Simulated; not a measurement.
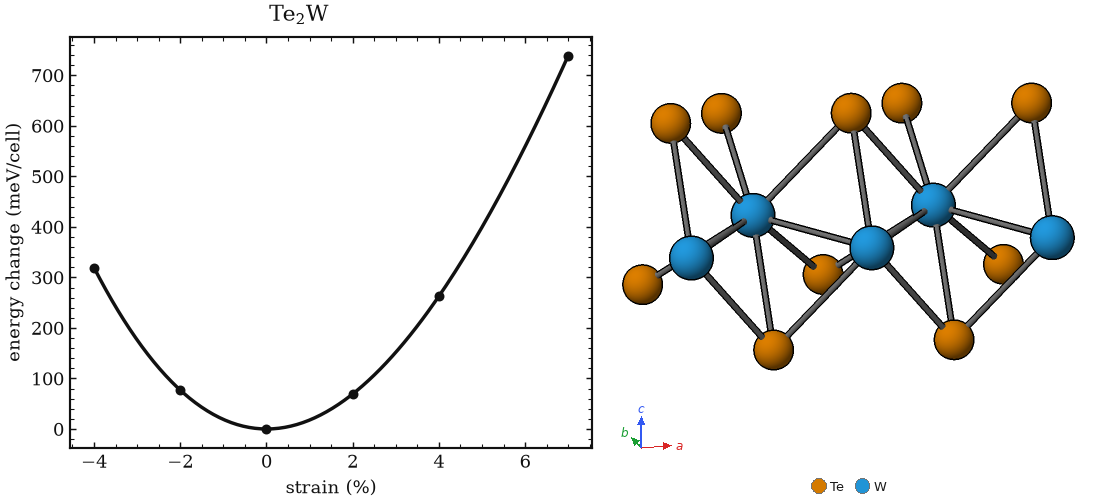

Plotted: energy change against strain for Te₂W (a slab or sheet, periodic in two directions). The slab (repeated in the plane, vacuum cut away) is drawn beside the plot.

Starting cell:
```xyz
6
Lattice="3.4524 0.0000 0.0000 0.0000 6.2642 0.0000 0.0000 0.0000 34.3852" Properties=species:S:1:pos:R:3 pbc="T T T"
Te    1.7262    1.2673   15.0934
Te    0.0000    4.4500   15.7068
W     0.0000    0.6453   17.0894
W     1.7262    2.8797   17.2944
Te    1.7262    5.3391   18.6770
Te    0.0000    2.2576   19.2904
```

Computed with an electronic-structure code: a free-standing sheet under strain in its plane, atoms relaxed at each strain, energy counts from the given unstrained cell, the sheet is isolated along c, plane waves with PAW datasets, Γ-centred k mesh. Level: PBE with D3(BJ), no spin polarisation.

```tsv
setting	value
wave cutoff	420 eV
k mesh	10×6×1
occupations	Gaussian
smearing width	0.1 eV
boundary	isolated
strain kind	biaxial
```

Is the starting structure at a minimum along this coordinate?

Answer. Yes: the energy rises on both sides of the starting structure, which is therefore a minimum along this path.

Keep in mind: a crossing between the sampled k points may be missed; structure snapped to symmetry; xc potential rough in thin density.

Wall-clock times with 6 atoms in the input: PBE+D3(BJ) relaxation (5 runs), 62 to 88 s each on 4 threads of Intel Xeon 6975P-C (Granite Rapids); PBE+D3(BJ) cell relaxation, 2.1 min on 4 threads of Intel Xeon Platinum 8488C (Sapphire Rapids). The times give a sense of scale, and aren't a controlled comparison. The hosts were shared, so the times are rough. The program was a development build.
